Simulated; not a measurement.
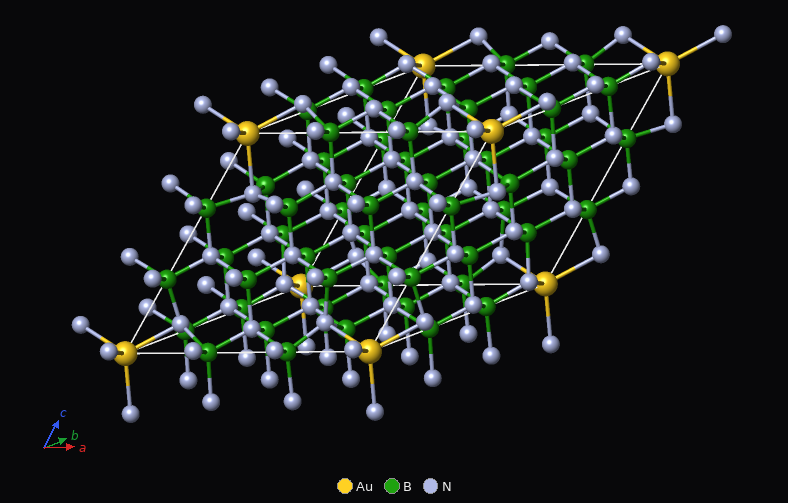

The image is a ball-and-stick drawing of a crystal, viewed from a general direction. The parallelepiped is the simulation cell. A few atoms beyond the faces are included.

Cell parameters: a = 7.67 Å, b = 7.67 Å, c = 7.67 Å, α = 60.00°, β = 60.00°, γ = 60.00°.

A stick is drawn for Au–N up to 2.69 Å, B–N up to 1.80 Å (cut-off distances).

The composition is B₂₆AuN₂₇.

Identify the Bravais lattice.

Answer. Face-centred cubic.

What are the neighbours of B?

Answer. Four N in a distorted tetrahedral arrangement at about 1.5 to 1.6 Å.

Describe the environment of the Au atoms.

Answer. Each Au has four N in a tetrahedral arrangement at about 1.9 Å.

Is the bonded network molecular, chain-like, layered or three-dimensional?

Answer. The bonds build a three-dimensional framework.

Starting structure: a structure as deposited in the Crystallography Open Database, repeated into a supercell with a point defect put in. The atoms were relaxed in a fixed cell with DFT, PBE, plane-wave PAW, scalar-relativistic.

At this level of theory the cell isn't at rest (compressed, at 23 GPa), so its distances can differ from those at equilibrium, the more so the softer the solid.

Time and hardware: the run behind this (54 atoms in its input) needed 2.9 min on one thread of Arm Neoverse V1, with a peak memory of 0.8 GiB. Launch command: `dft run input.yaml --threads 1 --pin off --max-ram 3072MiB --backend cpu --events-out ev --progress --plain --runs-dir out`. The host was shared with other jobs. The program was a development build.
